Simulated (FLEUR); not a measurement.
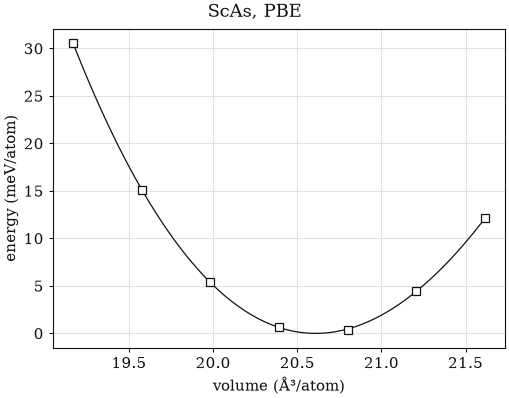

Plotted: energy against volume for ScAs, space group Fm-3m (No. 225).

Cell as given: a = 3.864 Å, b = 3.864 Å, c = 3.864 Å, α = 60.00°, β = 60.00°, γ = 60.00°; 2 atoms.

Calculation (FLEUR MaX-R8.1 (later development tree)): all-electron LAPW DFT, no spin polarisation; energies at scaled volumes of the given cell, shape and fractions fixed, counted from the fit's minimum, third-order Birch-Murnaghan fit. Level: PBE.

- k mesh: 8×8×8
- occupations: Fermi–Dirac
- smearing width: 0.05 eV
- potentials: all electron
- program settings: basis FLAPW, kmax 3.8 1/bohr

Q: What equilibrium volume and bulk modulus follow from the curve?

A: A third-order Birch–Murnaghan fit gives V0 = 20.61 Å³/atom, B0 = 85.8 GPa and B′ = 4.1.
